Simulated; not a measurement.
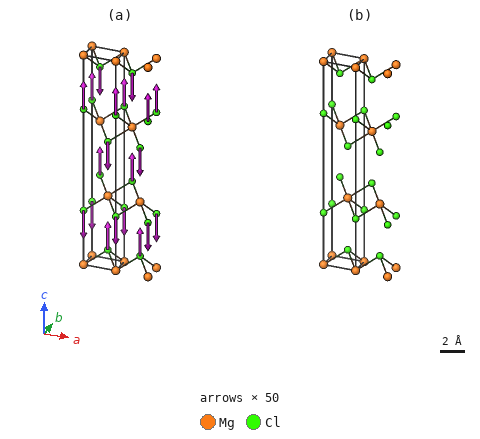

The structure of solid MgCl2 (set up in R-3m) before (left) and after (right) a relaxation, at one scale. The purple arrows give the displacements (the part carried along by the change of the cell is left out), magnified 50 times.

Style: ball-and-stick. Shown: the conventional cell (3 times the calculation's cell), repeated 2 × 1 × 1 with one cell outlined, slightly off an axis. Lengths and directions refer to the drawn axes.

The calculation used DFT PBE+D3(BJ), scalar-relativistic, plane waves, PAW. Settings: plane-wave cutoff 420 eV; k-point mesh 9 × 9 × 9; occupations gaussian; smearing width 0.02 eV; no spin polarisation; cell and atoms relaxed; force threshold 0.01 eV/Å; at most 80 steps.

What changed between the two?

Answer. The largest moves relative to the cell, 0.050 Å, are those of Cl atoms. Mg stays in place. The drawn cell changes as follows: a = b 3.640 → 3.624 Å (−0.5 %), c 18.170 → 17.617 Å (−3.0 %); the volume changes by −3.9 %. The space group stays R-3m (No. 166). After 3 accepted moves (4 points after the start) the energy has fallen by 2.0 meV per atom. Largest force component: 0.069 eV/Å at the start, 0.0043 eV/Å at the end. Pressure: −0.28 GPa at the start and 0.02 GPa at the end. The SCF was repeated once at an unchanged geometry on a basis and grid sized afresh for the cell, which shifted the energy by less than 0.05 meV per atom at most.

The PBE+D3(BJ) cell relaxation behind this (3 atoms in its input) took 27 s (wall time) on one thread of Arm Neoverse V2, with a peak memory of 0.38 GiB. Launch command: `dft run input.yaml --threads 1 --pin off --max-ram 2048MiB --backend cpu --events-out ev --progress --plain --runs-dir out`. The host was shared, so the time is rough. The program was a development build.
